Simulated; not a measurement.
**Ca3GeO (Pm-3m): convergence test of the plane-wave cutoff in Python**

A script is to give a convergence test of the plane-wave cutoff; the system is Ca3GeO (Pm-3m).

All numbers are computed with an electronic-structure code, driven from Python. Level of theory: DFT PBEsol, plane waves, PAW.

## (1) The structure

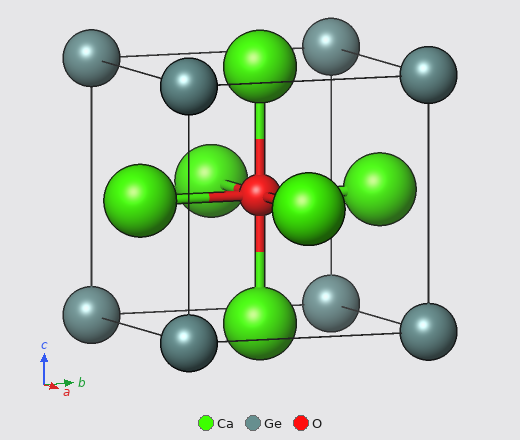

The starting structure, viewed slightly off an axis; calcium green, germanium teal, oxygen red. Atoms on cell faces are repeated.

The script holds or builds the structure itself.

## (2) The script

ca3geo.py reads:

```python
"""Cutoff test for Ca3GeO."""

import dft as az

xtal = (
    az.Lattice.cubic(4.728)
    .space_group(221)
    .atom("Ca", (0.5, 0.5, 0.0))
    .atom("Ge", (0.0, 0.0, 0.0))
    .atom("O", (0.5, 0.5, 0.5))
)

calc = (
    xtal.calculation()
    .functional("pbesol")
    .kpoints(5, center="monkhorst-pack")
    .occupations(az.OccupationsMethod.FERMI_DIRAC, width=0.1)
    .scf(extra_bands=6, algorithm="density_mixing")
    .stress()
)

rows = []
for value in [250, 350, 450, 550]:
    data = calc.basis(value).run(threads=1).report
    rows.append((value, data["free_energy_ev"] / len(data["lattice"]["sites"]), data["n_iterations"], sum(data["stress_gpa"][i][i] for i in range(3)) / 3, data["n_pw"]))

print(" cutoff (eV)   F/atom (eV)    iterations       P (GPa)   plane waves")
for row in rows:
    print(f"{str(row[0]):>12s}  {row[1]:12.5f}  {row[2]:12d}  {row[3]:12.3f}  {row[4]:12d}")

# the last row is the reference
for row in rows[:-1]:
    shift = 1000 * (row[1] - rows[-1][1])
    print(f"{row[0]}: {shift:+.2f} meV/atom" + ("  (within 2 meV)" if abs(shift) < 2 else ""))
```

## (3) The run

Started as:

```
$ python ca3geo.py
```

The log of the run:

```text
DeckWarning: basis.ecutwfc = 250 eV is below the records' recommended 420 eV, and the density's cutoff is lower with it unless basis.ecutrho_ratio is high enough to keep the records' density cutoff: compare with a run at a higher cutoff
DeckWarning: basis.ecutrho_ratio 4 (ecutrho = 1000 eV, dense FFT grid 25×25×25): the grid does not resolve the core-correction charge of O (measure 0.09 e/Å^2.5); warned from 0.08. The energy and each atom's force then go with where the atoms sit on the grid: [...]
DeckWarning: basis.ecutwfc = 350 eV is below the records' recommended 420 eV, and the density's cutoff is lower with it unless basis.ecutrho_ratio is high enough to keep the records' density cutoff: compare with a run at a higher cutoff
 cutoff (eV)   F/atom (eV)    iterations       P (GPa)   plane waves
         250   -2039.47142             8        -1.188           949
         350   -2040.20003             8        -2.218          1575
         450   -2040.22100             8        -2.187          2301
         550   -2040.22142             8        -2.186          3071
250: +750.00 meV/atom
350: +21.39 meV/atom
450: +0.41 meV/atom  (within 2 meV)
```

(Warnings from the package without file and line, shortened.)

Wall time 9.4 s (1 thread of Arm Neoverse V2, shared host); peak memory 0.45 GiB.

Lines on the test bed's own set-up are left out of the output.

## (4) The engine's runs

From the records of these 4 runs:

```tsv
run	cutoff (eV)	energy from run 4 (meV/atom)	pressure (GPa)	SCF cycles	CPU time (s)
1	250	750.00	-1.19	8	1.3
2	350	21.39	-2.22	8	1.6
3	450	0.41	-2.19	8	2.4
4	550	0.00	-2.19	8	3.2
```

Energies are free energies F = E - TS of the smeared occupations. 

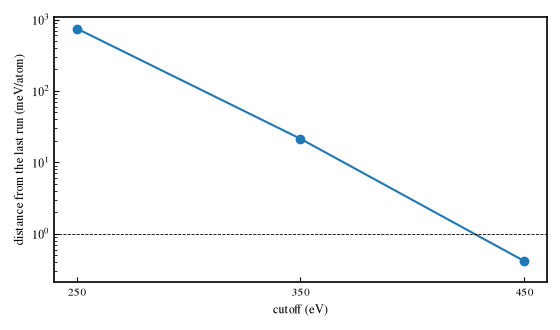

How far each run lies from the last one; the dashed line marks 1 meV/atom.

## (5) What came out

| quantity | value |
| --- | --- |
| runs compared | 4 |
| last run but one, from the last | +0.41 meV/atom |
| within 5 meV/atom of the last run from | 450 |

What this shows: Runs 1, 2: each has a cutoff under the recommended one, so what rests on them isn't a property of the system. From 450 eV on it stays within 2 meV an atom of the value at 550 eV; the first row (250 eV) is off by 750.0 meV and the last but one by 0.41 meV. The energy falls steadily, as expected when plane waves are added. The pressure moves from -1.19 to -2.19 GPa (the program's stress holds a Pulay correction, so it settles early). Notes:
- Pressure is positive in compression.
- Shifts are counted from the last row, which is itself no proven limit.
